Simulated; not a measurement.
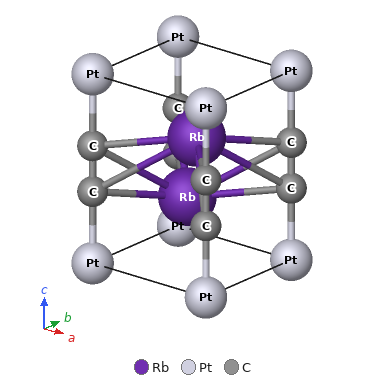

System: Rb₂PtC₂, space group P-3m1 (No. 164). The picture shows the cell.

The given structure:
```xyz
5
Lattice="5.3876 0.0000 0.0000 -2.6938 4.6658 0.0000 0.0000 0.0000 5.2208" Properties=species:S:1:pos:R:3 pbc="T T T"
Rb    0.0000    3.1105    1.4624
Rb    2.6938    1.5553    3.7583
Pt    0.0000    0.0000    0.0000
C     0.0000    0.0000    3.2424
C     0.0000    0.0000    1.9784
```

Computed with an electronic-structure code: Born effective charges by linear response at the zone centre, in units of the proton charge, Cartesian axes of the given cell; DFT, PBE, plane waves, PAW. Level: PBE, no spin polarisation.

| setting | value |
| --- | --- |
| periodic directions | 3 |
| potentials | PAW |
| wave cutoff | 420 eV |
| k mesh | 6×6×4 |

Predict the mean Born effective charge of each atom. The cases: Rb 1; Rb 2; Pt; C 1; C 2.

The largest in size is that of Pt, −2.10 e, and the charges add up to 0.00 e. Pt is the most anisotropic: its diagonal components run from −3.50 to −1.40 e.

```csv
atom,mean Born effective charge (e),Born charge xx (e),Born charge zz (e)
Rb 1,1.17,1.264,0.982
Rb 2,1.17,1.264,0.982
Pt,-2.10,-1.401,-3.503
C 1,-0.12,-0.564,0.770
C 2,-0.12,-0.564,0.770
```

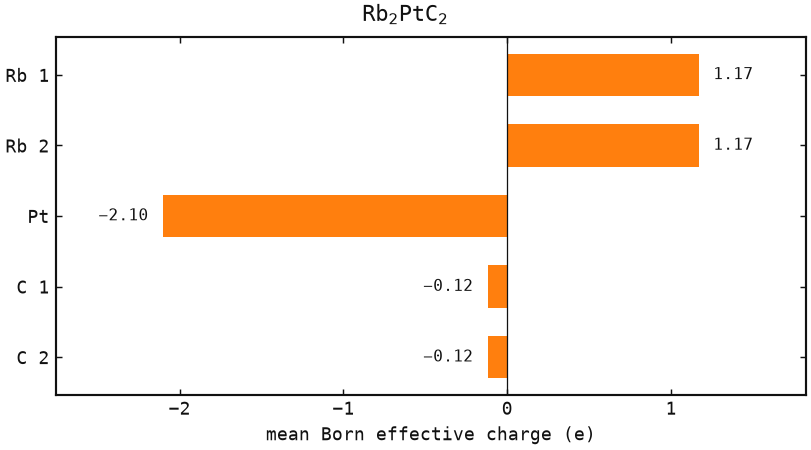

Caveats: field response not settled on the k mesh.

Cost: the run behind this (5 atoms in its input) took 94 s (wall time) on 4 threads of Intel Xeon 6975P-C (Granite Rapids), with a peak memory of 3 GiB. Command: `dft run input.yaml --threads 4 --pin off --max-ram 5529MiB --backend cpu --events-out ev --progress --plain --runs-dir out`. The host was shared, and the program was a development build.
